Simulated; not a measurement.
## Band-structure calculation of SbAs

The run: band-structure calculation of SbAs (R3m, 2 atoms in the cell). Method and program: DFT PBEsol, scalar-relativistic, plane waves, PAW, no spin polarisation.

The structure derives from a Materials Project entry. Figures and captions count atoms from 1; the log counts them from 0 in places.

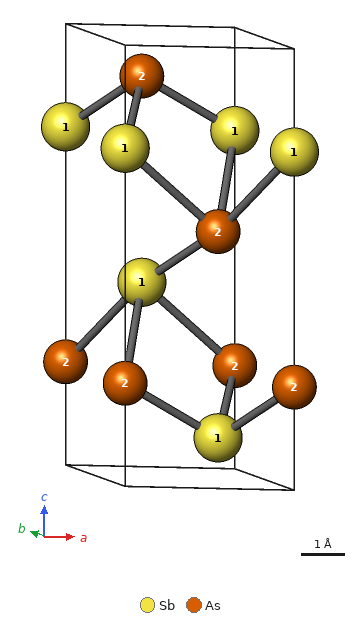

Figure 1. The structure as given in the input (ball-and-stick view of the cell 3 times as large as that of the calculation, set on its symmetry axes, seen slightly off an axis; atoms are numbered from 1 in the order of the input). Near neighbours in the crystal (not all of them lie inside the picture): Sb has 6 As at 2.73 to 3.14 Å; As has 6 Sb at 2.73 to 3.14 Å.

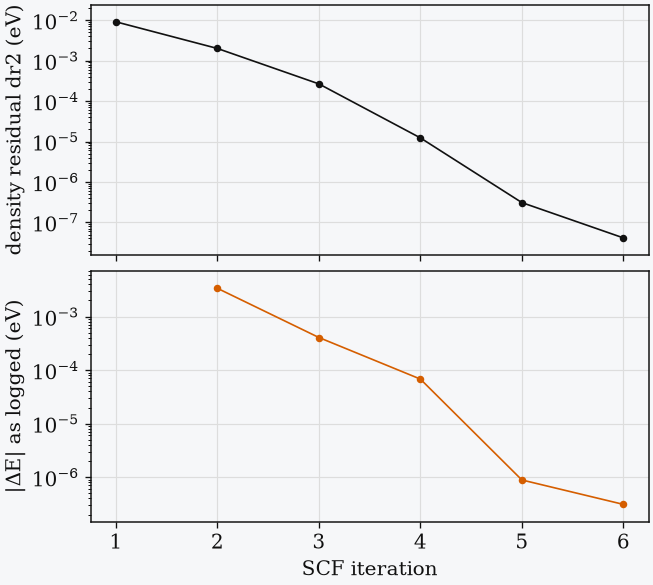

Figure 2. Convergence of the self-consistent field: density residual dr2 and size of the energy change against the SCF iteration. The residual falls at every step.

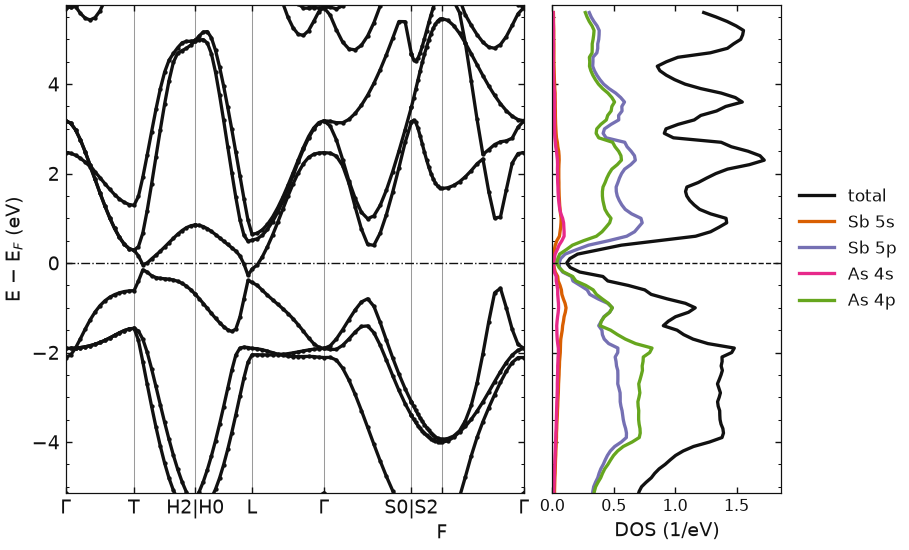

Figure 3. Band structure along Γ–T–H2|H0–L–Γ–S0|S2–F–Γ and density of states (projected on Löwdin-orthogonalised atomic shells), with energies from the Fermi level. Bands cross the Fermi level: a metal at this level of theory.

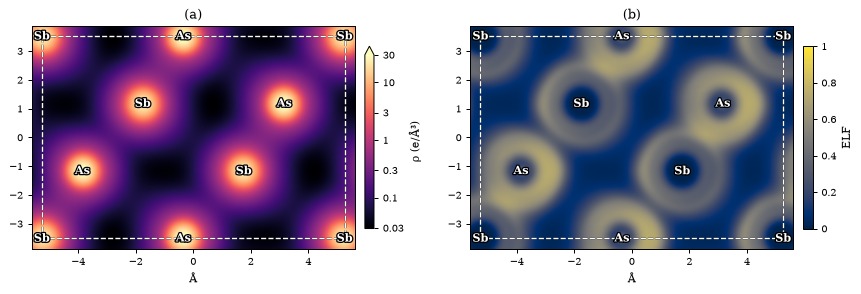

Figure 4. (a) valence electron density; (b) ELF on the (110) plane of the conventional cell. Sb–As (2.73 Å): the density is about 0.4 e/Å³ at the midpoint; the ELF peaks at about 0.70 between the atoms. Sb–As (3.14 Å): ρ at the midpoint is about 0.19 e/Å³; the ELF peaks at about 0.70 in the valence shell of As, 0.9 Å from its nucleus, and drops to about 0.35 between the two atoms. Away from the nuclei the density in this plane falls to 0.03 e/Å³ at its lowest. Core electrons are frozen (PAW), so the fields are smoothed inside the atomic spheres.

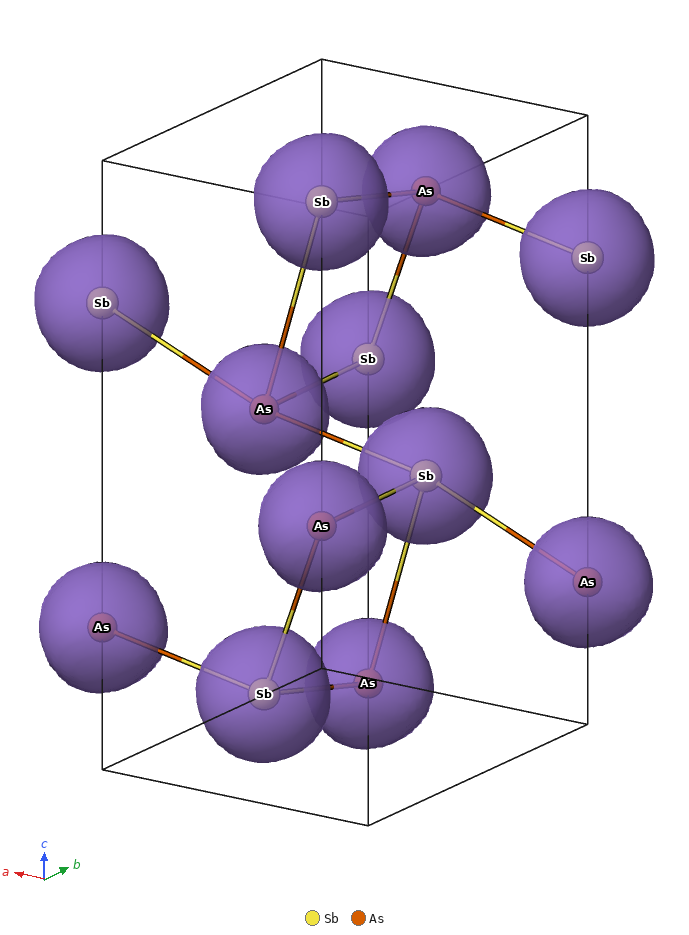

Figure 5. Isosurface of the valence pseudo-density at 0.6 e/Å³ (purple), seen at an oblique angle. Sticks mark near contacts. The outline is the cell set on symmetry axes. At this value the density breaks into separate islands; it holds about 75 % of the electrons treated as valence (semicore included). It is pinched off along the Sb–As (2.73 Å) and Sb–As (3.14 Å) contacts. On the grid the lowest density along these lines, outside the cores, is 0.4 e/Å³ (Sb–As, 2.73 Å) and 0.19 e/Å³ (Sb–As, 3.14 Å).

The input that produced these results follows, with the program's output.

Input:
```yaml
crystal:
  lattice:
    - [2.0288751635, 1.1713716218, 3.5076589206]
    - [-2.0288751635, 1.1713716218, 3.5076589206]
    - [0.0, -2.3427432436, 3.5076589206]
  atoms:
    - { symbol: Sb, position: [0.2336844785, 0.2336844785, 0.2336844785] }
    - { symbol: As, position: [0.7663135215, 0.7663135215, 0.7663135215] }
basis:
  ecutwfc: 420
kpoints:
  mp_grid: { grid: [12, 12, 12] }
  band_path:
    path:
      - [[0.0, 0.0, 0.0], [-0.5, -0.5, -0.5], [-0.5, -0.24101366, -0.75898634]]
      - [[-0.24101366, 0.24101366, -0.5], [0.0, 0.0, -0.5], [0.0, 0.0, 0.0], [0.0, 0.37050683, -0.37050683]]
      - [[-0.37050683, 0.0, -0.62949317], [-0.5, 0.0, -0.5], [0.0, 0.0, 0.0]]
    npoints: 14
hamiltonian:
  xc: pbesol
scf:
  occupations: { method: gaussian, width: 0.1 }
  n_extra_bands: 6
output:
  forces: true
  stress: true
  eigenvalues: true
  populations: true
  dos: { projected: true, de: 0.02, nscf_kmesh: { grid: [18, 18, 18] } }
  bader: true
  write_density: true
  write_potential: true
  elf: true
  volumetric_format: npy
```

Launched with:
```bash
dft run input.yaml --threads 1 --pin off --max-ram 2560MiB --backend cpu --events-out ev --progress --plain --runs-dir out
```

What the program printed:
```
scf.n_extra_bands = 6 over 15 filled bands (N_el = 30.0): the run solves 21 bands
Engine: dft, x86_64-unknown-linux-gnu
Pseudopotentials: kind: paw
Pseudopotential: Sb, paw, valence charge 15, recommended cutoff 420 eV (normal), Sb.paw
Pseudopotential: As, paw, valence charge 15, recommended cutoff 420 eV (normal), As.paw
Functional definition: PBEsol
  exchange = pbesol_x
  correlation = pbesol_c
Crystal: 2 atoms, lattice volume = 50.017 Å³
Basis set: ecut = 420 eV, 965 PW (Γ), exchange–correlation on 60×60×60 points (8 copies of the dense FFT grid, shifted against one another)
Bands: 21, of which v1, the nominal top of the filled ones, is band 15 counted from 1 (14 counted from 0)
Symmetry: 6 space group operations
Space group: R3m (ITA 160), of the structure as read, at distance tolerance 3.7e-5 Å
k-points: 189 of 1728 (time reversal used)
Non-local potential: Sb, projectors of the file, l = 0: 2, l = 1: 2, l = 2: 2, l = 3: 2
Non-local potential: As, projectors of the file, l = 0: 2, l = 1: 2, l = 2: 3, l = 3: 1
PAW form: soft (Blöchl's): semilocal exchange-correlation on the pseudo side does not see the compensation charge
PAW frozen core: Sb, regenerated for the run's functional, and the local potential with it (the file was generated under x = pbe(κ = 0.804, μ = 0.2195149727645171), c = pbe(β = 0.06672455060314922))
PAW frozen core: As, regenerated for the run's functional, and the local potential with it (the file was generated under x = pbe(κ = 0.804, μ = 0.2195149727645171), c = pbe(β = 0.06672455060314922))
PAW one-centre angular grid: Sb, 590 points (default); XC on 64 Gauss nodes
PAW one-centre angular grid: As, 590 points (default); XC on 64 Gauss nodes
Initial density: superposition of atomic densities (neutral atoms: chi_scale 0, normalization atom), corrected by the library's trained network
Initial wavefunctions: pseudopotential atomic-orbital guess
Functional: x = pbesol(κ = 0.804, μ = 0.12345679012345678), c = pbesol(β = 0.046)
SCF iter   1: F=—  HF=-11221.133026 eV  |F-HF|=—  |Δ(HF+E_count)|=         —  Δρ=3.33e-3  dr2=9.12e-3  ethr=1.77e-3  ⟨swp⟩=6.0  Hψ=19857  notcnv=0  defer=9
preconditioner: auto → none  [insulator: Δε(μ)=0.191 eV  Ē_g=11.189 eV  σ=0.100 eV  W_gap=0.79  n_scr=14 (ndim 8)  ℏωp=16.6 eV  f_vac=0.002  D(μ)=0.12/eV (n_scr^D=0)  ε∞_Penn≈3.2]
SCF iter   2: F=—  HF=-11221.129657 eV  |F-HF|=—  |Δ(HF+E_count)|=   3.37e-3  Δρ=1.67e-3  dr2=2.00e-3  ethr=3.04e-5  ⟨swp⟩=2.2  Hψ=6538  notcnv=0  defer=12
SCF iter   3: F=—  HF=-11221.129251 eV  |F-HF|=—  |Δ(HF+E_count)|=   4.06e-4  Δρ=5.58e-4  dr2=2.66e-4  ethr=6.65e-6  ⟨swp⟩=2.9  Hψ=5579  notcnv=0  defer=12
SCF iter   4: F=—  HF=-11221.129183 eV  |F-HF|=—  |Δ(HF+E_count)|=   6.79e-5  Δρ=1.53e-4  dr2=1.23e-5  ethr=8.87e-7  ⟨swp⟩=2.0  Hψ=4976  notcnv=0  defer=12
SCF iter   5: F=—  HF=-11221.129184 eV  |F-HF|=—  |Δ(HF+E_count)|=   8.86e-7  Δρ=3.73e-5  dr2=3.09e-7  ethr=4.10e-8  ⟨swp⟩=2.0  Hψ=5552  notcnv=0  defer=12
SCF iter   6: F=-11221.129184 eV  HF=-11221.129184 eV  |F-HF|=9.32e-8  |Δ(HF+E_count)|=   3.10e-7  Δρ=1.54e-5  dr2=4.14e-8  ethr=3.33e-10  ⟨swp⟩=12.2  Hψ=29871  notcnv=0
SCF 1 converged in 6 iterations: F = -11221.129184 eV  dr2 = 4.14e-8
  greatest PAW one-centre occupation: 0.999 electrons in one spin orbital (limit 2), on the As atom at site 1 (counted from 0), in its partial waves of l = 2
NSCF: frozen V_eff on 101 k-points
NSCF: frozen V_eff on 580 k-points
SCF converged after 6 iterations
Free energy (F): -11221.129184 eV
Harris-Foulkes:  -11221.129184 eV  (|F-HF|=9.32e-8)
Internal energy: -11221.128569 eV  (E = F + TS)
E sigma→0 (E₀):  -11221.128876 eV
Entropy (-TS):   -0.000615 eV (-0.307 meV/atom)
Fermi energy:    10.626370 eV
--- Per-component energies (eV) ---
  E_band       = -392.785742
  E_kinetic    = 310.272046
  E_local      = -3226.424395  (includes V_loc(G=0)·N_el)
  E_nonlocal   = -304.491371
  E_hartree    = 1632.815111
  E_xc         = -216.472787
  E_vxc        = -176.194833  (∫ρ·V_xc dr)
  E_paw        = -6291.820243  (= ΣΔE_a)
  E_vpaw       = -261.575168  (= ΣTr[D̂ρ^β])
  E_aug_tail   = 0.000006  (compensation charges beyond the density's cutoff)
  E_ewald      = -3126.305221
  E_core_change = 1.298286  (= ΣΔE_core)
  E_smearing   = -0.000615  (= −TS)
  E_closure    = 0.000000  (closes the sum)
  Σ components = -11221.129184   (vs F -11221.129184, Δ=0.00e0)
--- Forces (eV/Å), atoms counted from 1 ---
  atom   1  Sb     0.00000000     0.00000000     0.00015190
  atom   2  As     0.00000000     0.00000000    -0.00016003
  max |Σ_I F_I| component: 8.14e-6 eV/Å
--- Stress (GPa, compression-positive) ---
        0.001525       0.000000       0.000000
       -0.000000       0.001525       0.000000
        0.000000       0.000000      -0.004343
  P = ⅓ Tr σ = -0.0004 GPa (-0.004 kbar)
--- Band table (eV; the first three rows and the last of 189) ---
  k-point 0: bands = ["-25.3129", "-25.3129", "-25.3029", "-25.3029", "-25.2974", "-18.6987", "-18.6987", "-18.6745", "-18.6745", "-18.6677", "-3.2488", "5.4894", "8.5143", "8.7170", "8.7170", "13.0944", "13.8061", "13.8061", "16.3386", "16.3386", "16.5596"]
  k-point 1: bands = ["-25.3128", "-25.3128", "-25.3029", "-25.3029", "-25.2974", "-18.6989", "-18.6982", "-18.6747", "-18.6746", "-18.6673", "-3.1654", "5.1145", "8.5382", "8.6966", "8.8667", "13.0409", "13.5598", "13.5886", "15.9499", "16.3484", "16.3630"]
  k-point 2: bands = ["-25.3127", "-25.3125", "-25.3028", "-25.3028", "-25.2972", "-18.6994", "-18.6967", "-18.6753", "-18.6750", "-18.6661", "-2.9170", "4.2307", "8.5353", "8.6488", "9.1997", "12.7201", "12.9831", "13.0278", "15.7183", "16.3783", "16.6814"]
  k-point 188: bands = ["-25.3127", "-25.3127", "-25.3021", "-25.3021", "-25.2971", "-18.7013", "-18.7013", "-18.6709", "-18.6709", "-18.6658", "-1.5589", "0.9977", "9.1678", "9.1678", "10.0104", "10.9127", "10.9127", "11.9181", "18.3952", "20.5725", "20.5725"]
--- Löwdin populations: 2 sites ---
  site symbol       q [e]
     0     Sb     14.6746
     1     As     15.2514
  spilling = 0.002466 (of n_electrons = 30.000000)
--- Bader charges: 2 sites ---
  site symbol  charge [e]  shift [e]
     0     Sb      0.3969     0.0000
     1     As     -0.3969     0.0000
  estimated error of the sums over rays = 3.7e-4 e
```

File bader_charges.tsv:
```
# site	symbol	x_ang	y_ang	z_ang	partial_charge_e	electrons	volume_ang3	relative_density_drop	shared_charge_e	partial_wave_shift_e
# quadrature_error_electrons = 3.7e-4
0	Sb	0.0000	0.0000	2.4591	0.39689	50.60311	25.72	-	0.39689	0.00001
1	As	0.0000	0.0000	8.0639	-0.39689	33.39689	24.30	-	-0.39689	0.00001
```

Summary:

- outcome: converged
- space group (tolerance 0.01 Å): R3m (160)
- electrons treated: 30
- free energy: −11221.1292 eV
- Fermi energy: 10.626 eV
- gap on the k-point mesh: none (metallic)
- pressure: 0.00 GPa
- largest force (length of the vector): under 0.001 eV/Å
- hardware: 1 thread of Intel Xeon @ 2.50GHz (Skylake/Cascade Lake), 189 GiB of memory available, shared host
- wall time: 2.6 min
- peak memory: 0.64 GiB
